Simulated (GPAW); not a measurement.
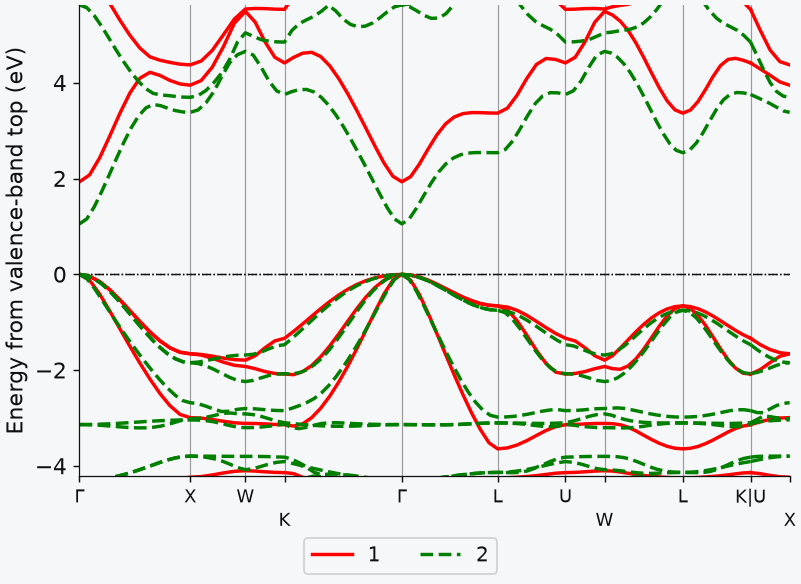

Band structures of zincblende AgI, space group F-43m, 2 atoms in the primitive cell (cubic a = 6.473 Å), by two methods on the same cell. Each is counted from its own valence-band top.

Which curve is which? The methods: LDA, PBEsol+U (6 eV).

Answer. 1 is PBEsol+U (6 eV); 2 is LDA. PBEsol+U (6 eV) gives a gap of 1.93 eV along the path and LDA gives a gap of 1.06 eV along the path.

Settings. PBEsol+U (6 eV): Ag d U = 6 eV, PAW data sets generated in the run's folder for this functional, no spin polarisation, no spin-orbit coupling, 7×7×7 k mesh, 600 eV cutoff, Fermi-Dirac smearing of 0.05 eV (GPAW). LDA: the program's PAW data sets (release 1.2.1) made for this functional, no spin polarisation, no spin-orbit coupling, 7×7×7 k mesh, 600 eV cutoff, Fermi-Dirac smearing of 0.05 eV (GPAW).

Spin-orbit coupling is left out, which matters for I. LDA, GGA and most meta-GGA functionals understate gaps.

Wall time of the runs with 2 atoms in the input: LDA band structure, 86 s on one thread of Arm Neoverse V2; PBEsol+U band structure, 90 s on one thread of Intel Xeon Platinum 8375C (Ice Lake). Each time covers all that its run computed. The hosts were shared with other jobs.
